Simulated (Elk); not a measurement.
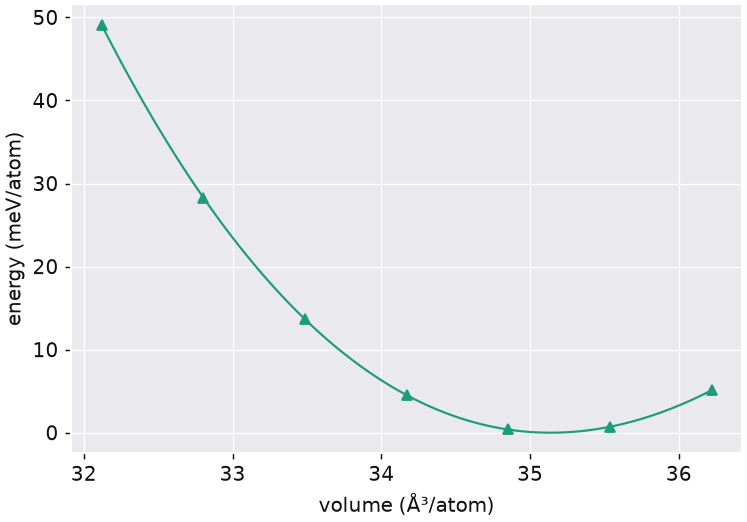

The plot gives the computed energy against volume for LaSb, space group Fm-3m (No. 225).

Cell as given: a = 4.589 Å, b = 4.589 Å, c = 4.589 Å, α = 60.00°, β = 60.00°, γ = 60.00°; 2 atoms.

Method: all-electron LAPW DFT, no spin polarisation; energies at scaled volumes of the given cell, shape and fractions fixed, counted from the fit's minimum, third-order Birch-Murnaghan fit (Elk 11.2.3 (patched build)). Level: PBE.

```tsv
setting	value
k mesh	7×7×7
occupations	Fermi–Dirac
smearing width	0.05 eV
potentials	APW+lo converged
program settings	rgkmax 10
```

This calculation gives: equilibrium volume 35.14 Å³/atom and bulk modulus 51.8 GPa.

Now La is replaced by Lu on all its sites, which gives LuSb in the same structure. The second calculation uses k mesh 8×8×8. How do these quantities change?

The equilibrium volume falls from 35.14 to 28.29 Å³/atom (−19 %) and the bulk modulus rises from 51.8 to 62.3 GPa (+20 %).

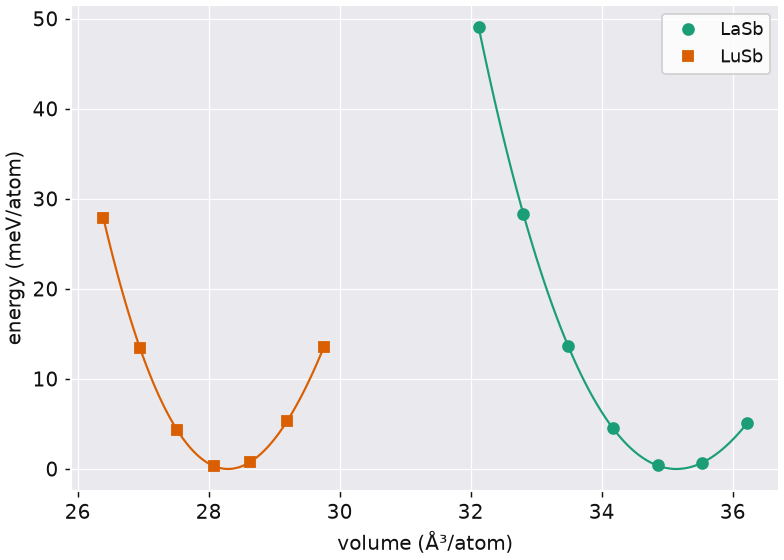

The two results together.

V0 and the bulk modulus come from third-order Birch–Murnaghan fits.

Run times: of two timed runs behind this (PBE single point; inputs of 2 atoms), the shorter needed 2.8 min of wall time and the longer 3 min, on 4 threads of Arm Neoverse V1 or Arm Neoverse V2. Launch command: `OMP_NUM_THREADS=4 elk`. The hosts were shared with other jobs, which can slow a run.
